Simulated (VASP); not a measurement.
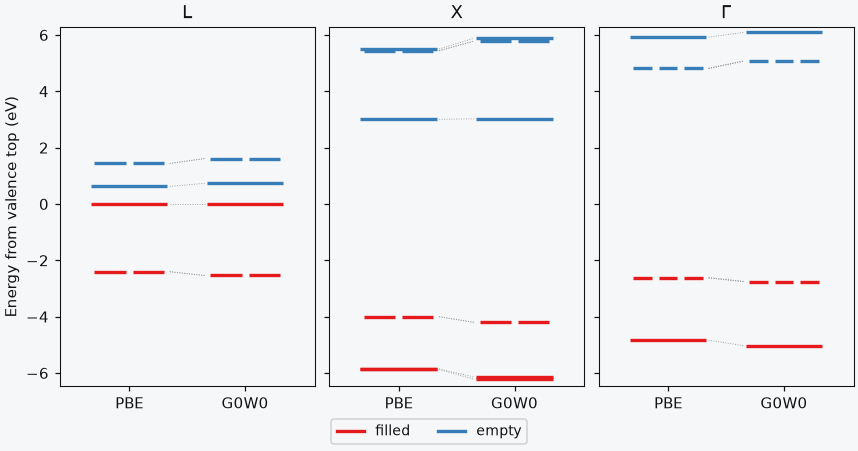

Levels at L, X and Γ in PBE and in G0W0, each set counted from its own valence top.

System: rocksalt SnS, space group Fm-3m, 2 atoms in the primitive cell; cubic a = 5.800 Å. Starting point: PBE, VASP PAW PBE potentials, release 64 (Sn_d_GW, S_GW), no spin polarisation, no spin-orbit coupling, 6×6×6 k mesh, 450 eV cutoff, Gaussian smearing of 0.01 eV (VASP 6.6.1). Many-body step: G0W0 with GW iterations 1, cutoff of the response function 100 eV, frequency points 50 and empty bands 110.

**What does G0W0 do to the gap?**

Over the k points that were corrected, the smallest gap goes from 0.62 eV in PBE (direct at L) to 0.73 eV in G0W0 (direct at L), a change of +0.11 eV (+17 %).

**Is the correction a rigid shift of the empty levels?**

Counted from the valence top, the lowest empty level moves by +0.11 eV at L, +0.01 eV at X and +0.26 eV at Γ; over the 16 points that were corrected the shifts run from +0.01 to +0.26 eV: a spread of 0.25 eV on a mean of 0.17 eV, so one scissor shift doesn't describe this level. The top filled level also moves against the valence top, by −0.25 eV at (0.33, 0.33, 0.00).

**What are the quasiparticle weights at the band edges?**

The quasiparticle weight (renormalisation factor) lies between 0.70 and 0.77 for the top filled and first empty levels.

```
k point  PBE direct gap (eV)  G0W0 direct gap (eV)
      L                 0.62                  0.73
      X                 7.01                  7.22
      Γ                 7.43                  7.83
```

Bands, screening cutoff and mesh are small and nothing is extrapolated, so the quasiparticle values aren't converged. Spin-orbit coupling is left out, which matters for Sn. The usual form of SnS is layered orthorhombic. The cell was derived from a database entry in an earlier step, so it needn't be the measured one.

The VASP run behind this (2 atoms in its input) needed 14 min (wall time) on one MPI rank of Intel Xeon Platinum 8488C (Sapphire Rapids). Launch command: `mpirun -np 1 vasp_std > vasp.out`. The host was shared with other jobs, which can slow a run.
